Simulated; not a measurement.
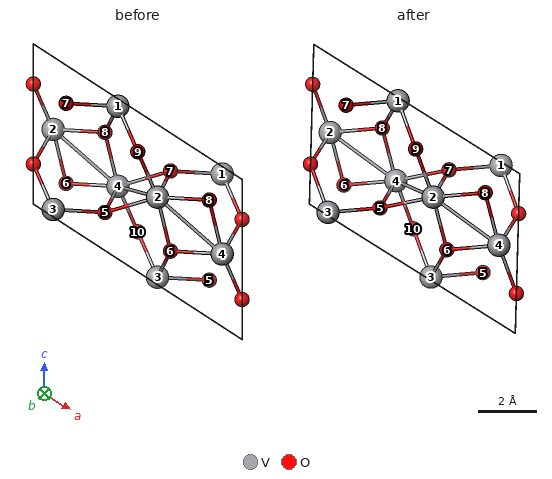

The structure of crystalline V₂O₃ (set up in C2/c) (coarse preliminary run) before (left) and after (right) a relaxation, at one scale.

Style: ball-and-stick. Shown: the conventional cell (2 times the calculation's cell), along the b axis. Lengths and directions refer to the drawn axes.

Theory: DFT PBE, scalar-relativistic, plane waves, PAW. Settings: plane-wave cutoff 420 eV; k-point mesh 6 × 6 × 4; occupations gaussian; smearing width 0.1 eV; collinear spin; cell and atoms relaxed; force threshold 0.05 eV/Å; at most 80 steps.

What changed between the two?

The largest moves relative to the cell, 0.13 Å, are those of V1, V2, V3 and V4. V3 goes roughly along [−1 −1 −3]. By element the largest moves are V 0.13 Å, O 0.10 Å. The drawn cell changes as follows: a 8.610 → 8.416 Å (−2.3 %), b 5.003 → 4.859 Å (−2.9 %), c 5.543 → 5.531 Å (−0.2 %), β 123.0° → 120.6°; the volume changes by −2.7 %. Near-neighbour distances that change, for instance: V1–V2 2.763 → 2.585 Å, V1–V3 2.985 → 2.819 Å, V1–V3 (another image) 2.955 → 2.812 Å, V1–O8 2.038 → 1.972 Å. Among the angles between lasting bonds that change: V1–O7–V2 120.5° → 128.6°, V1–O7–V3 95.6° → 89.3°, V1–O10–V2 83.8° → 78.8°. The space group stays C2/c (No. 15). Over 4 accepted moves (6 points after the start) the energy falls by 49.0 meV per atom. Largest force component: 0.59 eV/Å at the start, 0.028 eV/Å at the end. The pressure goes from 0.85 to −0.19 GPa. The line search rejected the trial step at point 2 of the run. At 1 point the geometry stayed and the basis and grid were re-selected for the new cell (energy shift of 0.6 meV per atom at most each time). The run took 43 s on 4 threads of Intel(R) Xeon(R) 6975P-C (Granite Rapids), on a shared host, peak memory 0.81 GiB.
